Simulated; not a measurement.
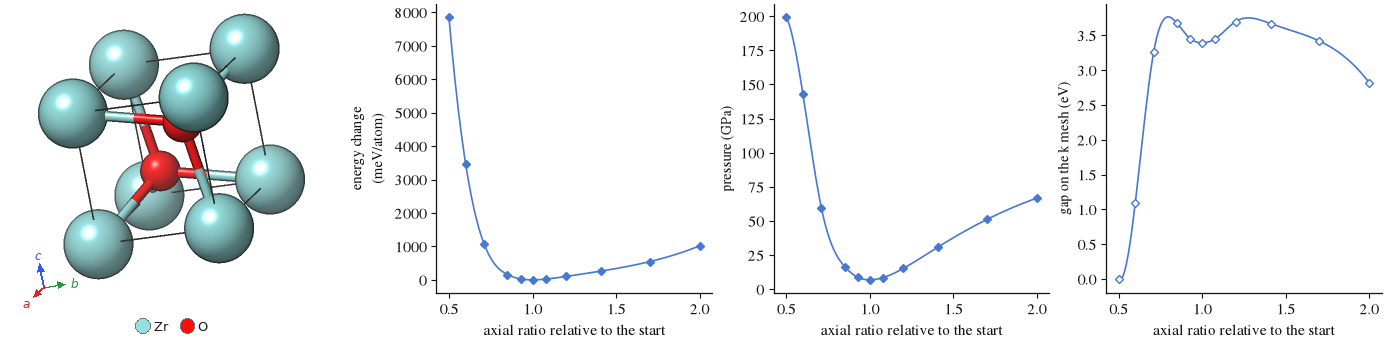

The figure shows the energy change, pressure and gap on the k mesh against relative axial ratio for ZrO₂, space group Fm-3m (No. 225). The cell is drawn beside the plot.

Structure:
```
CELL_PARAMETERS angstrom
0.00000 2.53500 2.53500
2.53500 0.00000 2.53500
2.53500 2.53500 0.00000
ATOMIC_POSITIONS crystal
Zr 0.00000 0.00000 0.00000
O 0.25000 0.25000 0.25000
O 0.75000 0.75000 0.75000
```

How it was computed, with an electronic-structure code: deformation of a crystal at fixed volume, lengths along the axis scaled against those across it, fractional coordinates fixed, by plane-wave density functional theory with PAW datasets, free energies less that of the undisturbed cell, pressure positive in compression; scalar-relativistic. Level: PBE, no spin polarisation.

- wave cutoff: 420 eV
- k mesh: 8×8×8
- occupations: Gaussian
- smearing width: 0.05 eV
- k shift: (0, 0, 0) (mesh steps)
- start: as given
- path: trigonal
- axis direction: (0.5774, 0.5774, 0.5774) (Cartesian unit vector)

**At which relative axial ratio is the energy change least?**

The lowest computed point is at relative axial ratio 1.00 (0 meV/atom), and no other minimum shows.

**What does the pressure do across the range?**

It goes from 200 GPa at relative axial ratio 0.50 to 67 GPa at 2.00, not monotonically, with a low of 7 GPa at 1.00.

**What happens to the gap?**

It is zero at relative axial ratio 0.50 and open elsewhere, at most 3.697 eV at 1.20.

Note: atoms far too close at some points of the scan; gap closes along the scan on a mesh chosen for the insulator; reference crystal is not relaxed.

Cost: 11 of the runs behind this (PBE single point; inputs of 3 atoms) took 0.41 to 1 s of wall time each (median 0.71 s), on one thread of AMD EPYC 9R45 (Zen 5). Launch command: `dft run input.yaml --threads 1 --pin off --max-ram 2560MiB --backend cpu --events-out ev --progress --plain --runs-dir out`. The hosts were shared, so the times are rough. The program was a development build.
